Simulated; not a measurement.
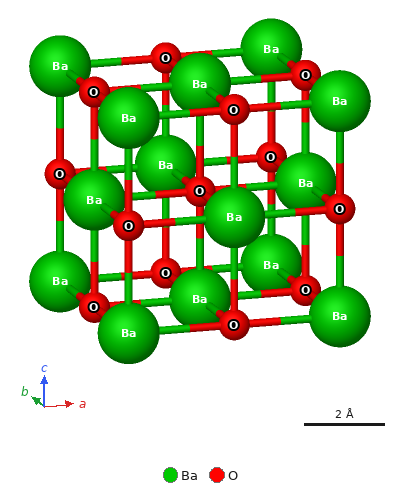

Figure 1. The starting structure (ball-and-stick view of the cell 4 times as large as that of the calculation, set on its symmetry axes, seen slightly off an axis). Near neighbours in the crystal (not all of them lie inside the picture): Ba has 6 O at 2.79 Å; O has 6 Ba at 2.79 Å.

# Geometry relaxation of BaO

The run: geometry relaxation of BaO (Fm-3m, 2 atoms in the cell). Method and program: DFT, r2SCAN, plane waves, PAW, no spin polarisation.

The structure derives from a Materials Project entry.

## Input
```yaml
crystal:
  lattice:
    - [0.0, 2.7903917095, 2.7903917095]
    - [2.7903917095, 0.0, 2.7903917095]
    - [2.7903917095, 2.7903917095, 0.0]
  atoms:
    - { symbol: Ba, position: [0.0, 0.0, 0.0] }
    - { symbol: O, position: [0.5, 0.5, 0.5] }
kpoints:
  mp_grid: { grid: [9, 9, 9] }
scf:
  occupations: { method: fermi_dirac, width: 0.03 }
  initial_density: { chi_scale: 0.1 }
hamiltonian:
  xc: r2scan
  pseudopotentials: { kind: paw }
output:
  forces: true
  stress: true
  write_density: true
  write_potential: true
  elf: true
  volumetric_format: npy
relax:
  f_tol: 0.01
  max_steps: 30
```

Command:
```bash
dft run input.yaml --threads 1 --pin off --max-ram 2048MiB --backend cpu --events-out ev --progress --plain --runs-dir out
```

## The program's output
```
Warning: output.stress: scf.convergence.dr2_threshold = 1e-7 eV (the SCF's general default) is looser than the 2e-10 eV advised for a printed stress (1e-10 eV for each atom of the cell: 2). What an SCF threshold leaves in a stress goes as its square root, and in the free energy as the threshold itself, and one threshold admits the most on a small cell: of the crystals measured, under no hybrid functional and no lock of the moments, on runs that ended without the residual-converged pass, on stresses that held no estimate of that error, the worst erred by over 100 MPa in a component at 1e-7 eV an atom and by under 5 at 1e-10. Every solve of this run answers to scf.convergence.dr2_threshold, and the tensor of one is reported: a single SCF on the reported geometry and on this run's grids (its basis.xc_grid and basis.ecutrho_ratio typed), with scf.convergence.dr2_threshold at 2e-10 eV or tighter, prints it and tightens no other solve. Else set scf.convergence.dr2_threshold to 2e-10 eV or tighter. The threshold is an SCF's pass mark: one that does not reach it within its budget of iterations ends unconverged, or closes short of it on a stop that the run arms, and scf.convergence.dr2_threshold's page says what that costs each kind of run
Engine: dft, x86_64-unknown-linux-gnu
Pseudopotentials: kind: paw
Pseudopotential: Ba, paw, valence charge 10, recommended cutoff 500 eV (meta_gga), Ba.paw
Pseudopotential: O, paw, valence charge 6, recommended cutoff 500 eV (meta_gga), O.paw
Functional definition: r2SCAN
  parameter k0 = 0.174
  parameter k1 = 0.065
  parameter a1 = 4.9479
  exchange = r2scan_x(k0 = k0, k1 = k1, a1 = a1)
  correlation = r2scan_c
Crystal: 2 atoms, lattice volume = 43.454 Å³
Basis set: ecut = 500 eV, 1067 PW (Γ), exchange–correlation on 120×120×120 points (64 copies of the dense FFT grid, shifted against one another)
Bands: 12, of which v1, the nominal top of the filled ones, is band 8 counted from 1 (7 counted from 0)
Symmetry: 48 space group operations
Space group: Fm-3m (ITA 225), of the structure as read, at distance tolerance 3.5e-5 Å
k-points: 35 of 729
Non-local potential: Ba, projectors of the file, l = 0: 3, l = 1: 2, l = 2: 2, l = 3: 2
Non-local potential: O, projectors of the file, l = 0: 2, l = 1: 2, l = 2: 1
PAW form: soft (Blöchl's): semilocal exchange-correlation on the pseudo side does not see the compensation charge
PAW frozen core: Ba, regenerated for the run's functional (the file was generated under x = pbe(κ = 0.804, μ = 0.2195149727645171), c = pbe(β = 0.06672455060314922))
PAW frozen core: O, regenerated for the run's functional (the file was generated under x = pbe(κ = 0.804, μ = 0.2195149727645171), c = pbe(β = 0.06672455060314922))
PAW one-centre angular grid: Ba, 302 points (default); XC on 160 Gauss nodes
PAW one-centre angular grid: O, 302 points (default); XC on 160 Gauss nodes
Initial density: superposition of atomic densities (chi_scale 0.1, normalization cell, long waves kept (reshape's long-wave potential 0.00 eV rms))
Initial wavefunctions: pseudopotential atomic-orbital guess
Functional: x = r2scan, c = r2scan; τ floored in thin density (d = 2e-4 eV/Å³)
SCF iter   1: F=—  HF=-6536.053520 eV  |F-HF|=—  |Δ(HF+E_count)|=         —  Δρ=7.73e-2  dr2=2.05e0  dr2_τ=2.63e-2  ethr=3.10e-3  ⟨swp⟩=8.1  Hψ=3501  notcnv=0
preconditioner: auto → none  [insulator: Δε(μ)=1.460 eV  Ē_g=13.629 eV  σ=0.030 eV  W_gap=1.00  n_scr=14 (ndim 8)  ℏωp=21.1 eV  f_vac=0.000  D(μ)=0.00/eV (n_scr^D=0)  ε∞_Penn≈3.4]
SCF iter   2: F=—  HF=-6536.379695 eV  |F-HF|=—  |Δ(HF+E_count)|=   3.26e-1  Δρ=6.24e-2  dr2=2.00e0  dr2_τ=2.38e-1  ethr=3.10e-3  ⟨swp⟩=3.6  Hψ=1301  notcnv=0
SCF iter   3: F=—  HF=-6535.927403 eV  |F-HF|=—  |Δ(HF+E_count)|=   4.52e-1  Δρ=1.40e-2  dr2=8.56e-2  dr2_τ=3.48e-3  ethr=3.10e-3  ⟨swp⟩=2.9  Hψ=896  notcnv=0
SCF iter   4: F=—  HF=-6535.965491 eV  |F-HF|=—  |Δ(HF+E_count)|=   3.81e-2  Δρ=7.10e-3  dr2=3.23e-2  dr2_τ=1.73e-3  ethr=5.35e-4  ⟨swp⟩=2.5  Hψ=718  notcnv=0
SCF iter   5: F=—  HF=-6535.958427 eV  |F-HF|=—  |Δ(HF+E_count)|=   7.06e-3  Δρ=1.43e-3  dr2=1.49e-3  dr2_τ=3.80e-5  ethr=2.02e-4  ⟨swp⟩=2.7  Hψ=684  notcnv=0
SCF iter   6: F=—  HF=-6535.958119 eV  |F-HF|=—  |Δ(HF+E_count)|=   3.08e-4  Δρ=5.98e-4  dr2=2.54e-4  dr2_τ=1.16e-5  ethr=9.29e-6  ⟨swp⟩=2.2  Hψ=661  notcnv=0
SCF iter   7: F=—  HF=-6535.958069 eV  |F-HF|=—  |Δ(HF+E_count)|=   4.96e-5  Δρ=1.57e-4  dr2=1.79e-5  dr2_τ=1.25e-7  ethr=1.59e-6  ⟨swp⟩=2.2  Hψ=489  notcnv=0
SCF iter   8: F=—  HF=-6535.958064 eV  |F-HF|=—  |Δ(HF+E_count)|=   5.07e-6  Δρ=1.46e-5  dr2=1.63e-7  dr2_τ=2.67e-9  ethr=1.12e-7  ⟨swp⟩=2.0  Hψ=517  notcnv=0
SCF iter   9: F=-6535.958064 eV  HF=-6535.958064 eV  |F-HF|=1.95e-9  |Δ(HF+E_count)|=   2.19e-8  Δρ=1.92e-6  dr2=2.73e-9  dr2_τ=7.48e-11  ethr=6.25e-10  ⟨swp⟩=7.9  Hψ=2316  notcnv=0
SCF 1 converged in 9 iterations: F = -6535.958064 eV  dr2 = 2.73e-9
  greatest PAW one-centre occupation: 0.949 electrons in one spin orbital (limit 2), on the Ba atom at site 0 (counted from 0), in its partial waves of l = 0
relax step   1: F+E_penalty+E_count = -6535.95806381 eV  Δ(F+E_penalty+E_count) = +0.000e0 eV  max|allowed force component| = 1.571e-29 eV/Å  Δτ_max = 0.0000 Å  (9 SCF iters, accepted)
NSCF: frozen V_eff on 35 k-points
the band table was solved once a step of the walk had ended and its energy, with any forces and stress, was formed, with the checks that follow a solve (3172 applications of the Hamiltonian). They found nothing against the state; the energy, forces and stress were not computed again (output.eigenvalues in the input reference)
Initial density: handed on by an earlier stage of this run
Initial wavefunctions: those handed on with the density
iter 1 solved again at ethr=1.70e-11 eV; its pass at ethr=3.10e-3 eV (dr2=2.73e-9 eV) is discarded
SCF iter   1: F=—  HF=-6535.958064 eV  |F-HF|=—  |Δ(HF+E_count)|=         —  Δρ=1.92e-6  dr2=2.72e-9  dr2_τ=7.48e-11  ethr=1.70e-11  ⟨swp⟩=1.0  Hψ=3324  notcnv=0
preconditioner: auto → none  [insulator: Δε(μ)=2.520 eV  Ē_g=13.983 eV  σ=0.030 eV  W_gap=1.00  n_scr=14 (ndim 8)  ℏωp=21.1 eV  f_vac=0.001  D(μ)=0.00/eV (n_scr^D=0)  ε∞_Penn≈3.3]
SCF iter   2: F=-6535.958064 eV  HF=-6535.958064 eV  |F-HF|=2.06e-9  |Δ(HF+E_count)|=  7.09e-11  Δρ=2.77e-6  dr2=2.49e-9  dr2_τ=3.90e-10  ethr=1.70e-11  ⟨swp⟩=7.0  Hψ=2037  notcnv=0
SCF 2 converged in 2 iterations: F = -6535.958064 eV  dr2 = 2.49e-9
```

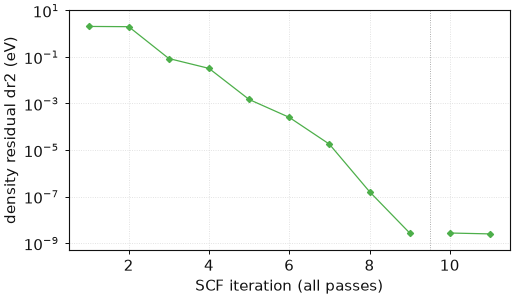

Figure 2. Convergence of the self-consistent field: density residual dr2 against the SCF iteration. Dotted lines part the SCF passes that the log prints in full.

```
NSCF: frozen V_eff on 35 k-points
the band table was solved once a step of the walk had ended and its energy, with any forces and stress, was formed, with the checks that follow a solve (2991 applications of the Hamiltonian). They found nothing against the state; the energy, forces and stress were not computed again (output.eigenvalues in the input reference)
SCF converged after 2 iterations
Free energy (F): -6535.958064 eV
Harris-Foulkes:  -6535.958064 eV  (|F-HF|=2.06e-9)
Internal energy: -6535.958064 eV  (E = F + TS)
E sigma→0 (E₀):  -6535.958064 eV
Fermi energy:    9.287092 eV
--- Per-component energies (eV) ---
  E_band       = -28.562060
  E_kinetic    = 345.371238
  E_local      = -572.193739  (includes V_loc(G=0)·N_el)
  E_nonlocal   = 103.079744
  E_hartree    = 204.121244
  E_xc         = -232.282266
  E_vxc        = -256.015368  (∫ρ·V_xc dr)
  E_paw        = -5410.952180  (= ΣΔE_a)
  E_vpaw       = -71.393511  (= ΣTr[D̂ρ^β])
  E_aug_tail   = 0.001010  (compensation charges beyond the density's cutoff)
  E_vtau       = 14.345060  (kinetic-family band-sum trace: ∫τ·v_τ [+ j·A + Jᵃ·Aᵃ] dr)
  E_ewald      = -973.141589
  E_core_change = 0.038475  (= ΣΔE_core)
  E_smearing   = -0.000000  (= −TS)
  E_closure    = 0.000000  (closes the sum)
  Σ components = -6535.958064   (vs F -6535.958064, Δ=0.00e0)
--- Forces (eV/Å), atoms counted from 1 ---
  atom   1  Ba     0.00000000    -0.00000000     0.00000000
  atom   2  O      0.00000000    -0.00000000    -0.00000000
  max |Σ_I F_I| component: 3.48e-29 eV/Å
--- Stress (GPa, compression-positive) ---
       -1.437729       0.000000       0.000000
       -0.000000      -1.437729      -0.000000
        0.000000      -0.000000      -1.437729
  P = ⅓ Tr σ = -1.4377 GPa (-14.377 kbar)
--- Band table (eV; the first three rows and the last of 35) ---
  k-point 0: bands = ["-18.5313", "-7.8725", "-2.6785", "-2.6785", "-2.6785", "7.6356", "7.6356", "7.6356", "12.1343", "13.2369", "13.2369", "13.2369"]
  k-point 1: bands = ["-18.5035", "-7.9464", "-2.7140", "-2.6918", "-2.6918", "7.4058", "7.5004", "7.5004", "12.6227", "13.0435", "13.4452", "13.4452"]
  k-point 2: bands = ["-18.4316", "-8.1345", "-2.7998", "-2.7251", "-2.7251", "6.9271", "7.1865", "7.1865", "12.8166", "13.9196", "14.0293", "14.0293"]
  k-point 34: bands = ["-18.2188", "-8.2294", "-3.6697", "-3.5801", "-2.7822", "6.7837", "7.7327", "7.8085", "12.5499", "13.5313", "15.5111", "17.6148"]
--- Relaxed structure (1 steps of the walk, 1 accepted, 0 SCFs on fresh bases) ---
  F+E_penalty+E_count = -6535.95806381 eV   max|allowed force component| = 1.571e-29 eV/Å
  atoms:
    - { symbol: Ba, position: [0.0, 0.0, 0.0] }
    - { symbol: O, position: [0.5, 0.5, 0.5] }
```

## File rho_z.tsv
```
# z_ang	rho[e/angstrom^3]
# format = dft-planar-average/11
# lattice	0.000000000	2.790391710	2.790391710
# lattice	2.790391710	0.000000000	2.790391710
# lattice	2.790391710	2.790391710	0.000000000
# sites	2
# site	56	0.000000000	0.000000000	0.000000000
# site	8	2.790391710	2.790391710	2.790391710
0.000000	3.746407e-1
0.131540	3.746681e-1
0.263081	3.742068e-1
0.394621	3.711972e-1
0.526161	3.624211e-1
0.657702	3.452904e-1
0.789242	3.203791e-1
0.920782	2.933805e-1
1.052323	2.734915e-1
1.183863	2.706362e-1
1.315403	2.936439e-1
1.446944	3.449738e-1
1.578484	4.150693e-1
1.710024	4.848941e-1
1.841565	5.350360e-1
1.973105	5.530554e-1
2.104645	5.350360e-1
2.236186	4.848941e-1
2.367726	4.150693e-1
2.499266	3.449738e-1
2.630807	2.936439e-1
2.762347	2.706362e-1
2.893887	2.734915e-1
3.025428	2.933805e-1
3.156968	3.203791e-1
3.288508	3.452904e-1
3.420048	3.624211e-1
3.551589	3.711972e-1
3.683129	3.742068e-1
3.814669	3.746681e-1
```

## File v_z.tsv
```
# z_ang	v_es[eV]	v_tot[eV]
# format = dft-planar-average/11
# xc	r2scan
# density_cutoff_ev	2000
# datasets	Ba=:simpson_from_first_knot:soft:shift=0	O=:simpson_from_first_knot:soft:shift=0
# lattice	0.000000000	2.790391710	2.790391710
# lattice	2.790391710	0.000000000	2.790391710
# lattice	2.790391710	2.790391710	0.000000000
# sites	2
# site	56	0.000000000	0.000000000	0.000000000
# site	8	2.790391710	2.790391710	2.790391710
0.000000	-6.866913e-1	-1.179555e1
0.131540	-5.363139e-1	-1.160294e1
0.263081	-8.986651e-2	-1.104004e1
0.394621	6.304095e-1	-1.015411e1
0.526161	1.596602e0	-8.994651e0
0.657702	2.766033e0	-7.604997e0
0.789242	4.084864e0	-6.037250e0
0.920782	5.477578e0	-4.405071e0
1.052323	6.832000e0	-2.883493e0
1.183863	7.764254e0	-1.877257e0
1.315403	8.105551e0	-1.524035e0
1.446944	8.081043e0	-1.564863e0
1.578484	7.853427e0	-1.830583e0
1.710024	7.544910e0	-2.213163e0
1.841565	7.292417e0	-2.562548e0
1.973105	7.199183e0	-2.704239e0
2.104645	7.292417e0	-2.562548e0
2.236186	7.544910e0	-2.213163e0
2.367726	7.853427e0	-1.830583e0
2.499266	8.081043e0	-1.564863e0
2.630807	8.105551e0	-1.524035e0
2.762347	7.764254e0	-1.877257e0
2.893887	6.832000e0	-2.883493e0
3.025428	5.477578e0	-4.405071e0
3.156968	4.084864e0	-6.037250e0
3.288508	2.766033e0	-7.604997e0
3.420048	1.596602e0	-8.994651e0
3.551589	6.304095e-1	-1.015411e1
3.683129	-8.986651e-2	-1.104004e1
3.814669	-5.363139e-1	-1.160294e1
```

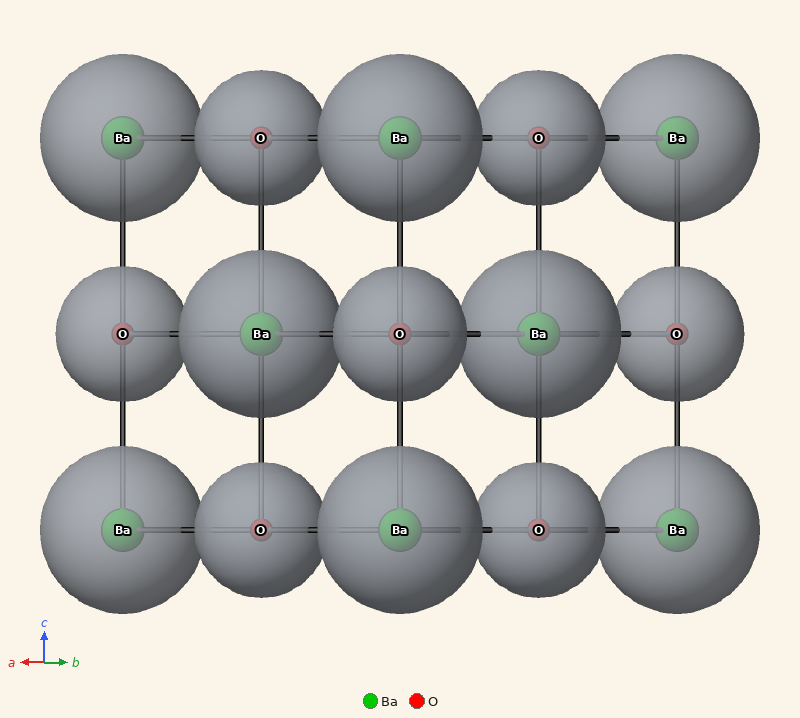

Figure 3. Isosurface of the valence pseudo-density at 0.4 e/Å³ (grey), seen along [110]. Sticks mark near contacts. The outline is the cell set on symmetry axes. At this value the density breaks into separate islands; it holds about 75 % of the electrons treated as valence (semicore included). It is pinched off along the Ba–O (2.79 Å) contacts. On the grid the lowest density along these lines, outside the cores, is 0.19 e/Å³ (Ba–O, 2.79 Å). The fields are those of the smooth PAW valence density.

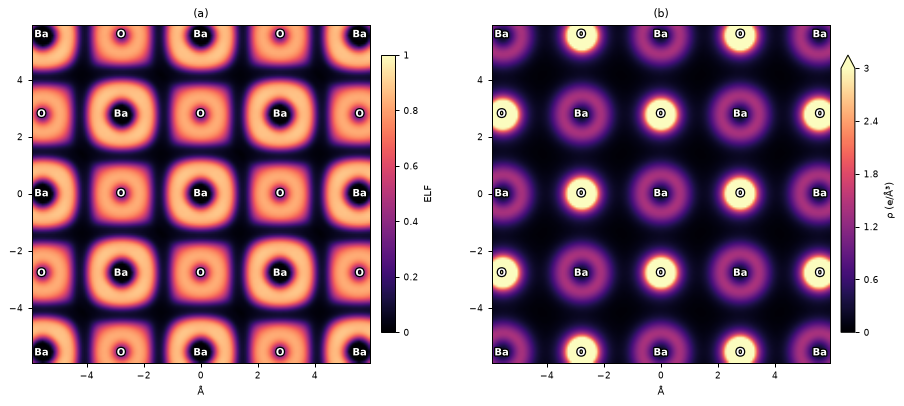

Figure 4. (a) ELF; (b) valence charge density (pseudo) on the (001) plane of the conventional cell. The section cuts through Ba and O sites. Away from the nuclei the density in this plane falls to 0.04 e/Å³ at its lowest. The strong features right at Ba lie inside the PAW spheres (semicore, d or f shells) and say nothing about bonding.

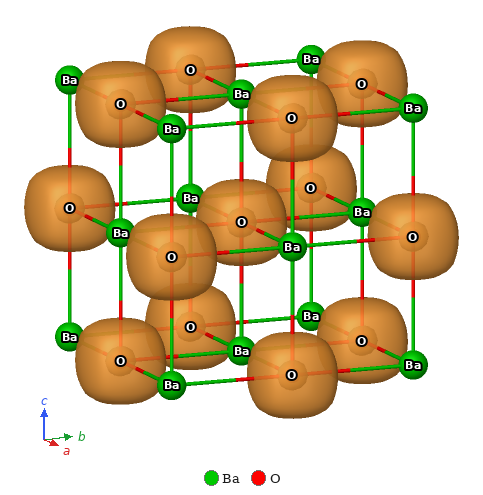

Figure 5. Isosurface of the electron localisation function at 0.65 (orange), seen slightly off an axis. Only the valence region is drawn (cores and ρ < 0.01 e/Å³ removed). Sticks mark near contacts. The outline is the cell set on symmetry axes. Values along some short contacts: Ba–O (2.79 Å): the ELF is about 0.10 at the midpoint (a closed-shell, largely ionic contact).

## Key numbers

| quantity | value |
| --- | --- |
| outcome | converged |
| space group (tolerance 0.01 Å) | Fm-3m (225) |
| electrons treated | 16 |
| free energy | −6535.9581 eV |
| Fermi energy | 9.287 eV |
| gap on the k-point mesh | 2.52 eV |
| pressure | −1.44 GPa |
| final volume | 43.45 Å³ |
| largest force (length of the vector) | under 0.001 eV/Å |
| hardware | 1 thread of Intel Xeon (Sapphire Rapids), 16 GiB of memory available, shared host |
| wall time | 5.3 s |
| peak memory | 0.49 GiB |

## Notes

The input already met the tolerances, so nothing moved. Settings noted for this run: hamiltonian.xc = "r2scan", scf.initial_density.chi_scale = 0.1. Warnings of the run: the SCF threshold is looser than advised for the printed stress.

## Notes

Settings noted for this run: hamiltonian.xc = "r2scan", scf.initial_density.chi_scale = 0.1. Warnings of the run: the SCF threshold is looser than advised for the printed stress.
